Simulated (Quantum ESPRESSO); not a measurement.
# Energy of FeS2 along an even scaling of the cell

System: FeS2 (Pnnm, 6 atoms in the cell).
Method: Kohn-Sham DFT of a periodic cell, PBEsol, GBRV 1.5 PBEsol, spin-polarised (Quantum ESPRESSO 7.5).

The 7 runs differ only in the geometry, by an even scaling of the cell at fixed fractional positions. The structure derives from an entry of the Crystallography Open Database.

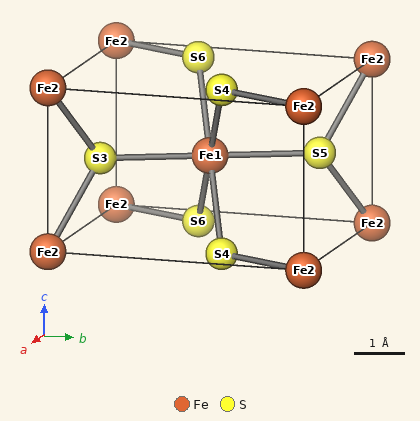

Figure 1. The structure of run 4 (ball-and-stick view of the cell of the calculation, seen slightly off an axis; atoms are numbered from 1 in the order of the input). An atom can appear more than once, as a periodic image.

## Input of run 4
```
&CONTROL
  calculation = 'scf'
  prefix = 'pwscf'
  outdir = './tmp'
  pseudo_dir = './pseudo'
  tstress = .true.
  disk_io = 'nowf'
/
&SYSTEM
  ibrav = 0
  nat = 6
  ntyp = 2
  ecutwfc = 56
  ecutrho = 448
  nbnd = 41
  occupations = 'smearing'
  smearing = 'fd'
  degauss = 0.00367493
  nspin = 2
  starting_magnetization(1) = 0.1875
  starting_magnetization(2) = 0
/
&ELECTRONS
  conv_thr = 1.2d-09
  electron_maxstep = 120
  mixing_beta = 0.3
/
ATOMIC_SPECIES
Fe    55.8450 fe_pbesol_v1.5.uspp.F.UPF
S     32.0600 s_pbesol_v1.4.uspp.F.UPF
CELL_PARAMETERS angstrom
   4.4400000000    0.0000000000    0.0000000000
   0.0000000000    5.3900000000    0.0000000000
   0.0000000000    0.0000000000    3.3700000000
ATOMIC_POSITIONS crystal
Fe     0.5000000000    0.5000000000    0.5000000000
Fe     0.0000000000    0.0000000000    0.0000000000
S      0.7030000000    0.1250000000    0.5000000000
S      0.7970000000    0.6250000000    0.0000000000
S      0.2970000000    0.8750000000    0.5000000000
S      0.2030000000    0.3750000000    0.0000000000
K_POINTS automatic
3 3 4 0 0 0
```

Command:
```bash
OMP_NUM_THREADS=1 mpirun -n 2 pw.x -nk 2 -in pw.in > pw.out
```

Run 3 differs from it as follows:
```diff
-   4.4400000000    0.0000000000    0.0000000000
-   0.0000000000    5.3900000000    0.0000000000
-   0.0000000000    0.0000000000    3.3700000000
+   4.4102004444    0.0000000000    0.0000000000
+   0.0000000000    5.3538244134    0.0000000000
+   0.0000000000    0.0000000000    3.3473818688
```

## Results, with one run withheld

```csv
run,volume per atom (Å³),"free energy per atom, from the lowest run given (meV)",pressure (GPa),gap on the mesh (eV)
1,12.635,4.74,4.85,1.14
2,12.904,0.00,0.87,1.09
3,13.173,?,?,?
4,13.442,8.75,−5.79,0.98
5,13.710,20.89,−8.58,0.92
6,13.979,37.45,−11.07,0.87
7,14.248,57.93,−13.28,0.82
```

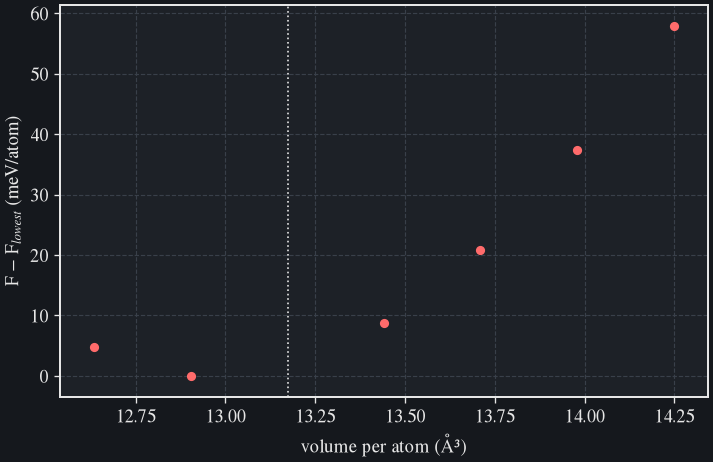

Figure 2. Free energy per atom of the runs given; the dotted line marks run 3.

Fit the runs given and predict run 3.

A cubic polynomial in V^(−2/3) (the Birch–Murnaghan form), fitted to the 6 runs given, misses them by at most 0.01 meV per atom. With x = V^(−2/3) − 0.17667 Å⁻², it reads F = 9.6763 − 4349 x + 4.75e+05 x² + 1.0715e+06 x³ (meV per atom). At run 3 it gives 1.57 meV per atom, and the run itself gives 1.58. The slope of the fit gives a pressure −dF/dV of −2.68 GPa there, and the run prints −2.66 GPa. The fit has its minimum at 12.967 Å³ per atom, where V d²F/dV² gives 176 GPa. Cell shape and fractional positions are held, so this is the stiffness under even scaling; the relaxed bulk modulus wasn't computed. The gap on the mesh goes, without turning, from 1.14 eV in run 1 to 0.82 eV in run 7; run 3 has 1.04 eV. These are gaps of this functional on this mesh, which can miss the band edges; they aren't the measured gap.

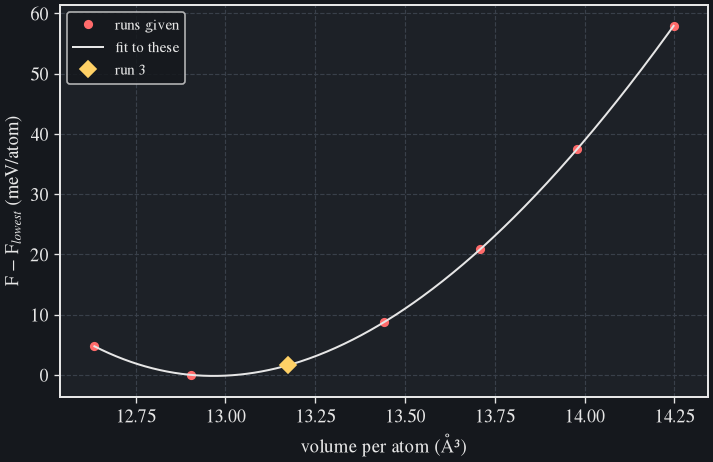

Figure 3. The fit and the withheld run.

## Some lines of the output (run 3)
```
[...]
     total energy              =    -596.74149996 Ry
     total energy              =    -596.74743065 Ry
     total energy              =    -596.74778368 Ry
     total energy              =    -596.74881836 Ry
     total energy              =    -596.74887577 Ry
     total energy              =    -596.74890239 Ry
     total energy              =    -596.74890336 Ry
     total energy              =    -596.74890369 Ry
     total energy              =    -596.74890379 Ry
     the Fermi energy is    13.3818 ev
!    total energy              =    -596.74890383 Ry
     The total energy is F=E-TS. E is the sum of the following terms:
     Computing stress (Cartesian axis) and pressure
          total   stress  (Ry/bohr**3)                   (kbar)     P=      -26.65
```

Notes: Points of doubt noted for this run: coarse mesh. Semilocal DFT without U tends to delocalise the d electrons of such compounds and to underestimate the gap.

Timing: 7 timed runs behind this (PBEsol single point; inputs of 6 atoms) needed 35 to 47 s of wall time each (median 43 s), on 2 MPI ranks of Intel Xeon 6975P-C (Granite Rapids). The hosts were shared, so the times are rough.
